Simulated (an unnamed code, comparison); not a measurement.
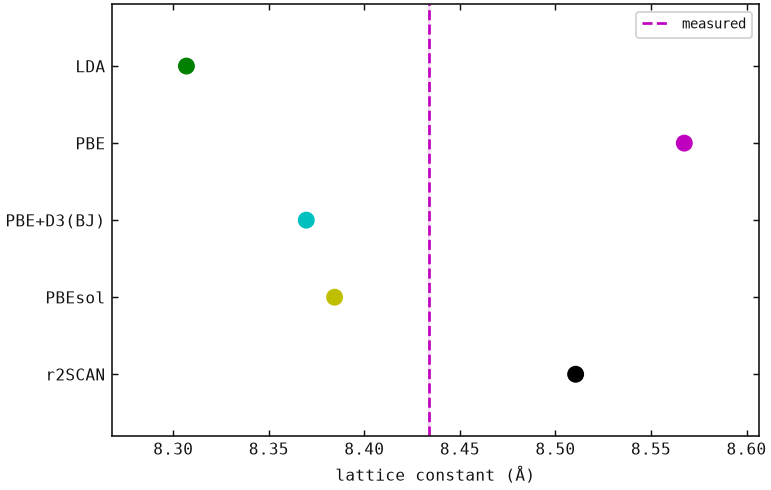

Method: density functional and related methods for the ideal system with static nuclei, beside a published experiment (unnamed code).

| setting | value |
| --- | --- |
| measurement temperature | 296 K |

Figure. Lattice constant b (C2/m, standard setting) by several levels of theory beside the measured value for Pd₃Bi₂Se₂ (monoclinic parkerite-type), space group C2/m (No. 12).

The measurement: single-crystal XRD; self-flux grown single crystal.

Settings: LDA: 420 eV, k mesh 6×6×6, own relaxed cell; PBE: 420 eV, k mesh 6×6×6, own relaxed cell; PBE+D3(BJ): 420 eV, k mesh 6×6×6, own relaxed cell; PBEsol: 420 eV, k mesh 6×6×6, own relaxed cell; r2SCAN: 500 eV, k mesh 6×6×6, own relaxed cell.

The measured value is 8.4339 ± 0.0006 Å. Nearest: PBEsol. From nearest to farthest: PBEsol 8.384 (−0.6 %); PBE+D3(BJ) 8.370 (−0.8 %); r2SCAN 8.511 (+0.9 %); LDA 8.307 (−1.5 %); PBE 8.567 (+1.6 %) (values in Å). The measurement lies within the span of the levels: LDA falls short and PBE overshoots, the usual pattern of over- and underbinding.

Keep in mind: about the measurement and the calculation: same cell edge along the unique axis; measured at 296 K, computed for static nuclei.

Notes kept with the whole set of runs made for this paper; some concern runs or levels that aren't shown here:
- Cells, moduli and phonons were computed without spin-orbit coupling.

Wall time of the runs with 14 atoms in the input, where recorded: PBE single point, 11 s; PBE cell relaxation, 3.8 min; LDA cell relaxation, 3.8 min; PBE+D3(BJ) cell relaxation, 3.9 min; PBEsol cell relaxation, 3.9 min; r2SCAN cell relaxation, 5.7 min. They ran on 8 threads of Arm Neoverse V1. Each time covers all that its run computed. The hosts were shared, and the unnamed code was a development build.
